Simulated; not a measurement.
MgB2

```cif
data_structure
_symmetry_space_group_name_H-M 'P 1'
_symmetry_Int_Tables_number 1
_cell_length_a 3.1515
_cell_length_b 3.1515
_cell_length_c 3.6937
_cell_angle_alpha 90.000
_cell_angle_beta 90.000
_cell_angle_gamma 120.000
_cell_volume 31.77
loop_
_atom_site_label
_atom_site_type_symbol
_atom_site_fract_x
_atom_site_fract_y
_atom_site_fract_z
_atom_site_occupancy
Mg1 Mg 0.00000 0.00000 0.00000 1
B1 B 0.33333 0.66667 0.50000 1
B2 B 0.66667 0.33333 0.50000 1
```

Space group P6/mmm; changed on purpose from its base cell (volume × 1.10, shape and atoms relaxed); computed pressure about −11 GPa in this cell.

Method: DFT PBE, scalar-relativistic, plane waves, PAW.

Core electrons are frozen (PAW), and the valence fields are smoothed inside the atomic spheres.

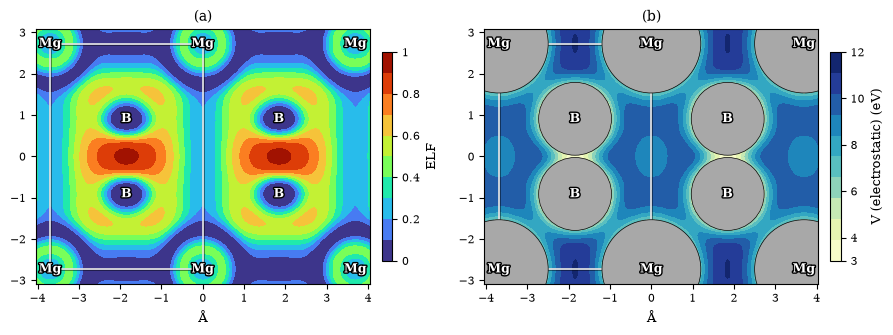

Figure 1. (a) ELF; (b) electrostatic potential energy of an electron on the (110) plane of the conventional cell. Grey discs cover the atomic cores in the potential map.

Read the bonding off the picture.

Answer. Atoms in the plane: Mg and B. B–B (1.82 Å): the ELF peaks at about 0.90 between the atoms. Mg–B (2.59 Å): the ELF peaks at about 0.60 in the valence shell of B, 0.9 Å from its nucleus, and is about 0.40 at the midpoint. Outside the cores the potential energy rises away from the atoms and is highest about 1.8 Å from the nearest atoms; its zero is arbitrary.

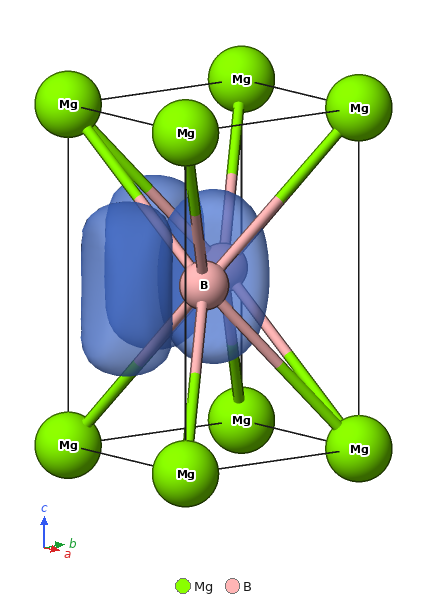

Figure 2. Isosurface of the electron localisation function at 0.7 (blue), seen slightly off an axis. Core shells and regions of very low density are left out. Sticks mark near contacts.

Identify the bonds, lone pairs and shells in this picture.

Answer. At this value the surface marks out three regions between bonded B–B atoms, counted in one cell of 3 atoms. Regions shared between cells count once.

Does the calculation make it a metal, or give it a gap?

Answer. It has no gap at the Fermi level in this calculation.

A run of the PBE fixed-volume relaxation behind this (3 atoms in its input) needed 20 s of wall time on one thread of Arm Neoverse V1. Command: `dft run input.yaml --threads 1 --pin off --max-ram 2560MiB --backend cpu --events-out ev --progress --plain --runs-dir out`. The host was shared with other jobs. The program was a development build.
